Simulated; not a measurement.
Consider SrH₂O₂.

```
CELL_PARAMETERS angstrom
9.78323 0.00000 0.00000
0.00000 3.88061 0.00000
0.00000 0.00000 5.92292
ATOMIC_POSITIONS crystal
Sr 0.34170 0.75000 0.60457
Sr 0.65830 0.25000 0.39543
Sr 0.15830 0.25000 0.10457
Sr 0.84170 0.75000 0.89543
H 0.02457 0.75000 0.37230
H 0.97543 0.25000 0.62770
H 0.47543 0.25000 0.87230
H 0.52457 0.75000 0.12770
H 0.40510 0.25000 0.18056
H 0.59490 0.75000 0.81944
H 0.09490 0.75000 0.68056
H 0.90510 0.25000 0.31944
O 0.62429 0.75000 0.12122
O 0.37571 0.25000 0.87878
O 0.87571 0.25000 0.62122
O 0.12429 0.75000 0.37878
O 0.39389 0.25000 0.34719
O 0.60611 0.75000 0.65281
O 0.10611 0.75000 0.84719
O 0.89389 0.25000 0.15281
```

Space group Pnma; a cell that goes back to a database of computed crystals (as listed there, or changed since), not necessarily the ambient phase.

These are results of DFT PBEsol, scalar-relativistic, plane waves, PAW, not measurements.

**Predict the valence pseudo-density and electron localisation function between the atoms.**

O–H (0.98 Å): the density is about 3.6 e/Å³ at the midpoint; the ELF climbs to about 0.95 towards the hydrogen, as it does in any bond to H (a covalent bond by its length).
Sr–O (2.60 Å): ρ at the midpoint is about 0.22 e/Å³; the ELF peaks at about 0.85 in the valence shell of O, 0.7 Å from its nucleus, and drops to about 0.10 between the two atoms (a largely ionic contact).

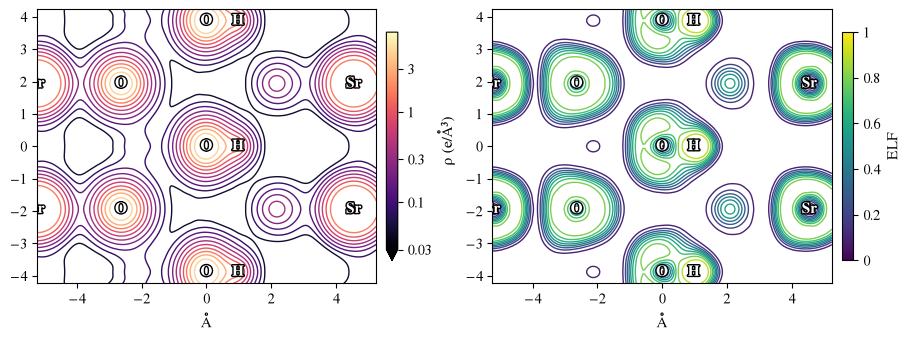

Computed valence pseudo-density and electron localisation function on the (001) plane of the conventional cell, in this order. Atoms just off the plane (H, 0.4 Å away) can leave unmarked features too.

The density is the valence pseudo-density of a PAW calculation; it isn't the true density close to the nuclei.

The PBEsol cell relaxation behind this (20 atoms in its input) took 2.4 min (wall time) on 8 threads of Intel Xeon at 2.5 GHz (Skylake/Cascade Lake), with a peak memory of 1.2 GiB. The command was `dft run input.yaml --threads 8 --pin off --max-ram 22528MiB --backend cpu --events-out ev --progress --plain --runs-dir out`. The host was shared, so the time is rough. The program was a development build.
